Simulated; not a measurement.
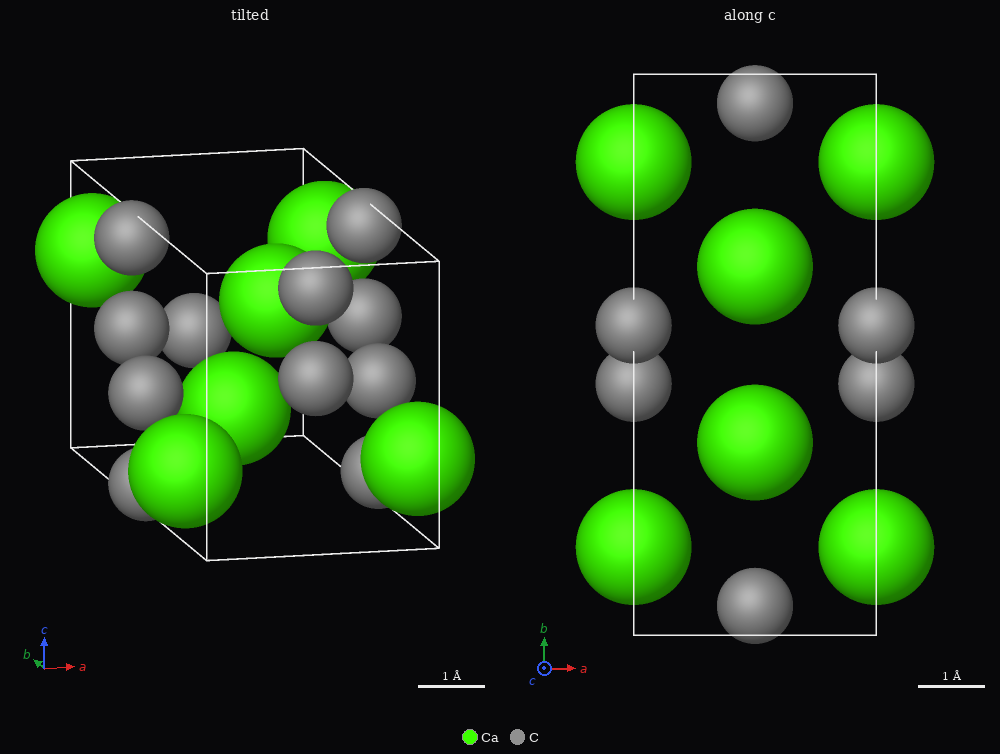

View slightly off an axis and along the c axis, drawn as a spheres-only model. The frame is the conventional unit cell; atoms at its boundary are shown with their periodic copies.

Edges and angles: a = 3.680 Å, b = 8.504 Å, c = 4.505 Å, α = 90.00°, β = 90.00°, γ = 90.00°.

The composition is CaC2.

**Which of the Bravais lattices applies?**

Base-centred orthorhombic.

**Space group?**

Cmcm (No. 63), with Ca on 4c and C on 8f.

The initial geometry was a structure listed in the Materials Project. The cell was then strained or its atoms displaced on purpose. The program was used for an electronic-structure calculation on it.

At this level of theory the cell isn't at rest (compressed, at 33 GPa and force components up to 9.0 eV/Å), so its distances can differ from those at equilibrium, the more so the softer the solid.

Time and hardware: the PBE single point behind this (6 atoms in its input) took 26 s of wall time on one thread (processor not recorded). The program was a development build.
